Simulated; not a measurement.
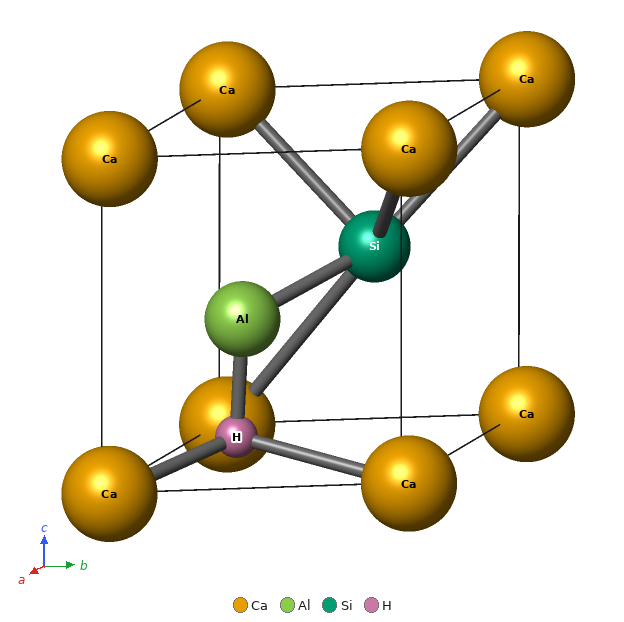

The crystal in a ball-and-stick representation, seen slightly off an axis. Thin lines show the simulation cell, with boundary atoms drawn in all their periodic places.

The calculation's input:
```yaml
crystal:
  lattice:
    - [4.2493067706, 0.0414328023, -0.0044747426]
    - [-2.088771526, 3.6914413566, 0.0201424191]
    - [-0.0050740841, 0.0234441477, 4.8679259231]
  atoms:
    - { symbol: Ca, position: [0.0246921107, 0.0359986919, 1.002072876] }
    - { symbol: Al, position: [0.6638875798, 0.337892737, 0.4398288808] }
    - { symbol: Si, position: [0.3282813186, 0.646609181, 0.577841191] }
    - { symbol: H, position: [0.6498066809, 0.3128299332, 0.0869570521] }
basis:
  ecutwfc: 420
kpoints:
  mp_grid: { grid: [12, 12, 8] }
hamiltonian:
  xc: pbesol
scf:
  occupations: { method: gaussian, width: 0.05 }
output:
  forces: true
  stress: true
  eigenvalues: true
  write_density: true
  write_potential: true
  elf: true
  volumetric_format: npy
```
Run as:
```sh
dft run input.yaml --threads 1 --pin off --max-ram 1331MiB --backend cpu --events-out ev --progress --plain --runs-dir out
```

Results below were computed with DFT PBEsol, scalar-relativistic, plane waves, PAW; the settings were 420 eV cutoff, 12×12×8 k-mesh, Gaussian smearing of 0.05 eV, no spin polarisation.

**Classify it as metallic or gapped, with the value.**

A semiconductor at this level, with a gap of 0.51 eV on the k-mesh (the true edges may lie between mesh points, so the gap can be somewhat smaller).

**Which way would the volume go on relaxing?**

The computed pressure is -5.5 GPa (stretched: it would shrink). The stress isn't hydrostatic: its largest component is 7.3 GPa in size.

The structure comes from a structure listed in the Materials Project. The cell was then strained or its atoms displaced on purpose. A calculation with the program used it as input.

At this level of theory the cell isn't at rest (stretched, at -6 GPa and force components up to 0.6 eV/Å), so its distances can differ from those at equilibrium, the more so the softer the solid.

Run time: the PBEsol single point behind this (4 atoms in its input) took 29 s (wall time) on one thread (processor not recorded). The program was a development build.
